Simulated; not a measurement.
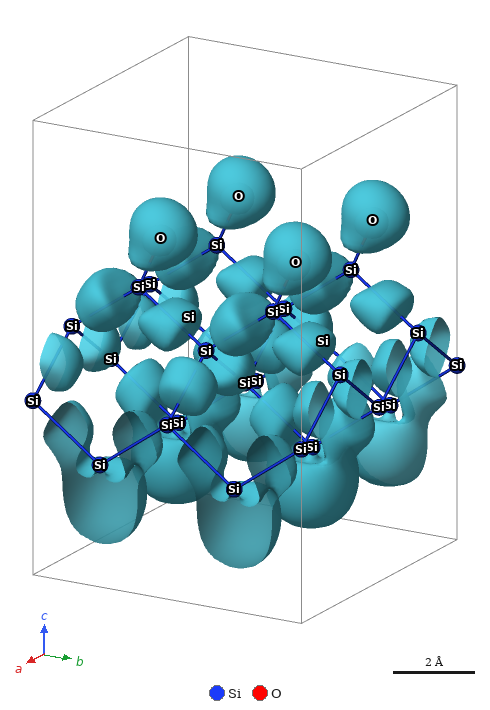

Figure 1: Si4O (slab). Isosurface of the electron localisation function at 0.75 (cyan), seen at an oblique angle. Only the valence region is drawn (cores and ρ < 0.01 e/Å³ removed). Sticks mark near contacts.

Relaxed with some atoms or directions held in place (force components of up to 0.6 eV/Å remain); PAW files of the earlier set (soft_1); spin-polarised.

The calculation used DFT PBE, scalar-relativistic, plane waves, PAW.

```
Si O
1.0
     3.86754    0.00000    0.00000
     0.00000    3.86754    0.00000
     0.00000    0.00000   19.61151
Si O
4 1
Direct
  0.00000 0.50000 0.20396
  0.00000 0.00000 0.27369
  0.50000 0.00000 0.34523
  0.50000 0.50000 0.41361
  0.50000 0.66667 0.48545
```

Describe the localisation domains.

Answer. The ELF exceeds this value in four regions between bonded Si–Si atoms, one region on O in which the atom's valence shell and bonds are merged and one region on Si in which the atom's valence shell and bonds are merged, counted in one cell of 5 atoms. Counts are for one cell; the picture repeats the cell along the surface. Profiles from the grid: Si–O (1.55 Å): the ELF peaks at about 0.80 between the atoms. Si–Si (2.35 Å): the ELF peaks at about 0.95 between the atoms.

The PBE relaxation behind this (5 atoms in its input) needed 4.5 min of wall time on one thread of AMD EPYC 7571, with a peak memory of 0.56 GiB. Launch command: `dft run input.yaml --threads 1 --pin off --max-ram 3072MiB --backend cpu --events-out ev --progress --plain --runs-dir out`. The host was shared, so the time is rough. The program was a development build.
